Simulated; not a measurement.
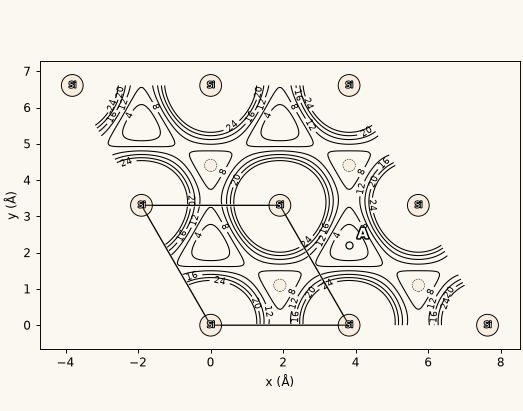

CO on a Si(001) slab cut from the P6_3/mmc phase, its upper half relaxed before the scan (8 atoms of substrate and one adsorbate in a 1 × 1 cell). CO (O end down) is moved over the surface cell at a fixed height above a rigid substrate; the origin of the map has the adsorbate above Si8; the height is held at 3.10 Å. Places are given modulo a cell vector. The map is drawn in real space over the plane of the surface. Grid: 6 × 6 points; 10 points were computed and 26 follow by symmetry. All energies are given in meV relative to the lowest grid point. With one adsorbate in each 1 × 1 cell, its nearest image is 3.8 Å away, so neighbouring adsorbates interact. At a fixed height the lowest place need not be the adsorption site. Level of theory: DFT PBE+D3(BJ), scalar-relativistic, plane waves, PAW. Settings: cutoff 420 eV, k-mesh 9×9×1, gaussian smearing 0.05 eV, no spin polarisation.

Drawn: contour lines labelled in meV (none above 24), labelled circles for the atoms of the top layer and small ones for the second layer, the outline of one cell of the 2 × 2 shown, the point A. Between grid points the surface is interpolated.

> What is the easiest way out of the well at A, and how high is the barrier?

The easiest path leads from the well at a threefold hollow, (2/6, 4/6) of the cell vectors to the well at a threefold hollow over a second-layer Si atom, (4/6, 2/6) of the cell vectors, about 4.9 meV higher. Its highest point lies about 8.6 meV above the bottom of the first well on the interpolated surface, at about (0.95, 0.48) of the cell vectors. Seen from the upper well the barrier is about 3.7 meV. This is the barrier on the constrained surface; relaxing the other coordinates would change it.

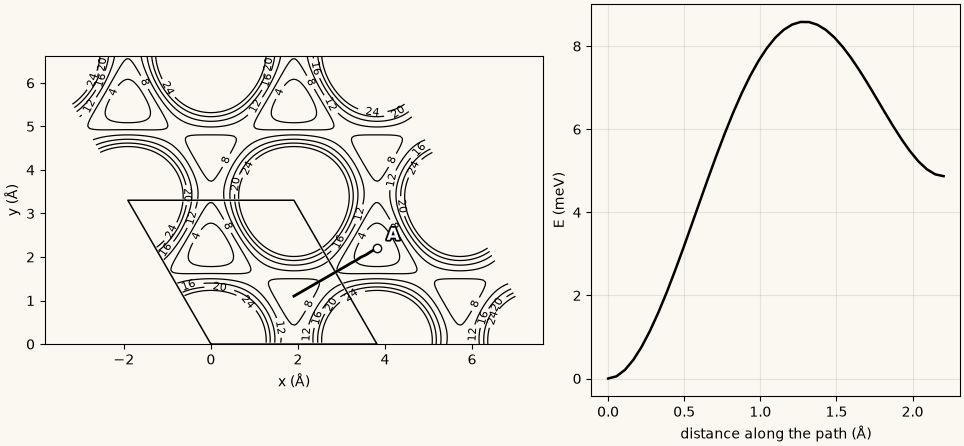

Drawn: contour lines labelled in meV (none above 24), a line along the lowest path, the outline of one cell of the 2 × 2 shown, the energy along the path at the right. Between grid points the surface is interpolated.

PAW datasets: the set soft_1.

Time and hardware: the run behind this (10 atoms in its input) needed 12 min (wall time) on one thread of Arm Neoverse N1. Command: `dft run input.yaml --threads 1 --pin off --max-ram 3072MiB --backend cpu --events-out ev --progress --plain --runs-dir out`. The host was shared with other jobs. The program was a development build.
